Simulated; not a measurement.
## Single-point calculation of GaN (part 3 of 3)

The same run, continued: GaN (slab, 12 atoms in the cell); DFT, PBEsol, plane waves, PAW, spin-polarised; cutoff 420 eV, 8×5×1 k-mesh, Gaussian smearing of 0.05 eV, collinear spins. The structure derives from an entry of the Crystallography Open Database. Some settings of this run were made unusual or wrong on purpose.

Geometry of the input (Å; fractional positions):
```
3.1826  0.0000  0.0000
0.0000  5.1854  0.0000
0.0000  0.0000  23.4311
Ga 0.0000  0.0008  0.3628
N  0.0000  0.6242  0.3628
Ga 0.5000  0.5008  0.4020
N  0.5000  0.1242  0.4020
Ga 0.5000  0.0008  0.4804
N  0.5000  0.6242  0.4804
Ga 0.0000  0.4985  0.5172
N  0.0000  0.1232  0.5183
Ga 0.0000  0.0042  0.6012
N  0.0000  0.6291  0.5986
Ga 0.5000  0.4697  0.6247
N  0.5000  0.1235  0.6353
```

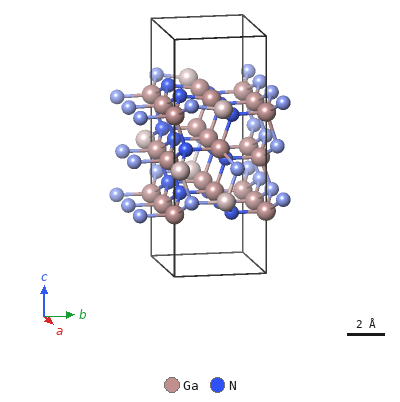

Figure 1. The structure as given in the input (ball-and-stick view of the 2 × 1 repeat of the cell, with the vacuum cut short, seen slightly off an axis; neighbours outside the cell are drawn fainter). An atom can appear more than once, as a periodic image.

**Output, continued**
```
Levels:          The Fermi level and band energies are counted from a zero that moves with the ramp; work functions are not
--- Per-component energies (eV) ---
  E_band       = -1100.719923
  E_kinetic    = 1472.913308
  E_local      = -121438.939100  (includes V_loc(G=0)·N_el)
  E_nonlocal   = 2850.381481
  E_hartree    = 59714.325750
  E_xc         = -763.302734
  E_vxc        = -798.974777  (∫ρ·V_xc dr)
  E_paw        = -12450.954427  (= ΣΔE_a)
  E_vpaw       = -2614.744184  (= ΣTr[D̂ρ^β])
  E_aug_tail   = 0.000078  (compensation charges beyond the density's cutoff)
  E_efield     = 0.000038  (sawtooth field / dipole correction)
  E_vefield    = -0.008484  (∫n·V_field dr)
  E_ewald      = 45877.297855
  E_core_change = 5.346460  (= ΣΔE_core)
  E_smearing   = -0.000000  (= −TS)
  E_closure    = 0.000000  (closes the sum)
  Σ components = -24732.931291   (vs F -24732.931291, Δ=0.00e0)
--- Forces (eV/Å), atoms counted from 1 ---
  atom   1  Ga    -0.00000000    -2.04106580     1.60474540
  atom   2  N      0.00000000     0.72802892     0.45902028
  atom   3  Ga    -0.00000000     1.09015862    -1.67757707
  atom   4  N     -0.00000000     0.49765023    -1.25377674
  atom   5  Ga     0.00000000    -0.35108490     0.32994539
  atom   6  N      0.00000000     0.07444607     0.54433675
  atom   7  Ga     0.00000000    -0.00161253    -0.00715336
  atom   8  N     -0.00000000     0.00314507     0.00719697
  atom   9  Ga     0.00000000     0.00010555    -0.00403896
  atom  10  N     -0.00000000     0.00418436     0.00102026
  atom  11  Ga     0.00000000     0.00076068    -0.00095102
  atom  12  N      0.00000000    -0.00471433    -0.00275995
  max |Σ_I F_I| component: 7.94e-6 eV/Å
--- Band table (eV; the first three rows and the last of 30) ---
  k-point 0 ↑: bands = ["-16.3037", "-15.9429", "-15.5826", "-15.3311", "-15.1910", "-14.6033", "-14.1955", "-14.1795", "-14.1451", "-14.1030", "-14.0408", "-14.0404", "-14.0191", "-13.9831", "-13.8563", "-13.8421", "-13.7821", "-13.7346", "-13.7173", "-13.6342", "-13.6210", "-13.6109", "-13.5721", "-13.4895", "-13.4148", "-13.2563", "-13.2035", "-13.1294", "-13.0689", "-13.0651", "-12.9900", "-12.9320", "-12.4154", "-12.0029", "-11.5794", "-11.2351", "-7.2663", "-6.4464", "-6.3669", "-4.8124", "-4.6751", "-3.7910", "-3.0124", "-2.5480", "-2.4084", "-1.7094", "-1.6916", "-1.2781", "-1.0482", "-0.6515", "-0.5672", "-0.4039", "-0.1161", "0.1495", "0.8920", "2.1041", "3.8654", "4.5444", "4.6327", "5.0144", "5.3391", "5.4353", "5.5955", "5.7699", "6.0265", "6.5769", "6.9956", "7.8767", "8.3180", "8.4001", "8.6393", "8.8995", "9.8052", "9.8449"]
  k-point 1 ↑: bands = ["-16.2163", "-15.8901", "-15.5666", "-15.3455", "-15.1849", "-14.5711", "-14.1959", "-14.1781", "-14.1412", "-14.1070", "-14.0406", "-14.0355", "-14.0176", "-13.9814", "-13.8507", "-13.8304", "-13.7827", "-13.7479", "-13.7201", "-13.6386", "-13.6248", "-13.6178", "-13.5315", "-13.4978", "-13.3942", "-13.2630", "-13.1957", "-13.1257", "-13.0716", "-13.0666", "-12.9914", "-12.9330", "-12.4167", "-12.3406", "-11.8599", "-11.4087", "-6.6532", "-6.4369", "-6.0031", "-5.0362", "-4.1613", "-3.5223", "-3.0284", "-2.8747", "-2.3072", "-1.6531", "-1.6183", "-1.4913", "-1.2144", "-1.1516", "-0.5789", "-0.5433", "-0.1661", "0.0435", "1.4199", "2.3971", "3.8446", "4.2937", "4.6057", "4.7754", "5.2111", "5.4899", "5.7603", "5.9273", "6.5239", "6.9852", "7.2256", "7.6042", "7.9052", "8.2656", "8.4816", "8.7073", "8.9367", "9.2090"]
  k-point 2 ↑: bands = ["-16.0455", "-15.7948", "-15.5495", "-15.3844", "-15.1758", "-14.5137", "-14.1965", "-14.1759", "-14.1304", "-14.1136", "-14.0423", "-14.0272", "-14.0168", "-13.9788", "-13.8405", "-13.8141", "-13.7918", "-13.7261", "-13.7206", "-13.6408", "-13.6105", "-13.6025", "-13.5130", "-13.5106", "-13.3511", "-13.2744", "-13.1686", "-13.0947", "-13.0757", "-13.0693", "-12.9928", "-12.9345", "-12.8946", "-12.5538", "-12.0766", "-11.7623", "-6.3883", "-5.8728", "-5.0976", "-4.9333", "-3.9883", "-3.3057", "-2.8615", "-2.5971", "-2.5357", "-2.1504", "-1.7463", "-1.6350", "-1.5120", "-1.4679", "-0.7903", "-0.5498", "-0.1940", "-0.1538", "1.6325", "2.8241", "3.9919", "4.4277", "4.4956", "4.8393", "5.3607", "5.4390", "6.1659", "6.3912", "6.9460", "7.0273", "7.0822", "7.2047", "7.5480", "7.7331", "7.8732", "8.0093", "8.4251", "8.6233"]
  k-point 14 ↓: bands = ["-15.6966", "-15.5575", "-15.3469", "-15.1614", "-15.0783", "-14.4667", "-14.1820", "-14.1775", "-14.1516", "-14.1249", "-14.0360", "-14.0028", "-13.8183", "-13.8149", "-13.7962", "-13.7764", "-13.6655", "-13.6526", "-13.6344", "-13.6160", "-13.5666", "-13.5261", "-13.3812", "-13.2734", "-13.2592", "-13.1916", "-13.1640", "-13.0865", "-13.0329", "-12.9414", "-12.3257", "-12.2310", "-11.9485", "-11.9451", "-11.4384", "-11.1452", "-6.9838", "-6.8577", "-6.6929", "-6.6366", "-6.2985", "-5.8195", "-3.4586", "-3.2497", "-2.7593", "-2.7429", "-2.5081", "-2.4717", "-2.1204", "-1.9487", "-1.7589", "-1.7194", "-0.6905", "-0.1134", "2.0505", "2.9631", "4.5215", "4.5766", "5.0087", "5.2039", "5.7570", "5.9143", "7.3067", "7.4787", "7.6702", "7.8192", "8.3325", "8.4144", "8.8375", "8.8401", "9.1209", "9.3847", "9.4024", "9.5045"]
```
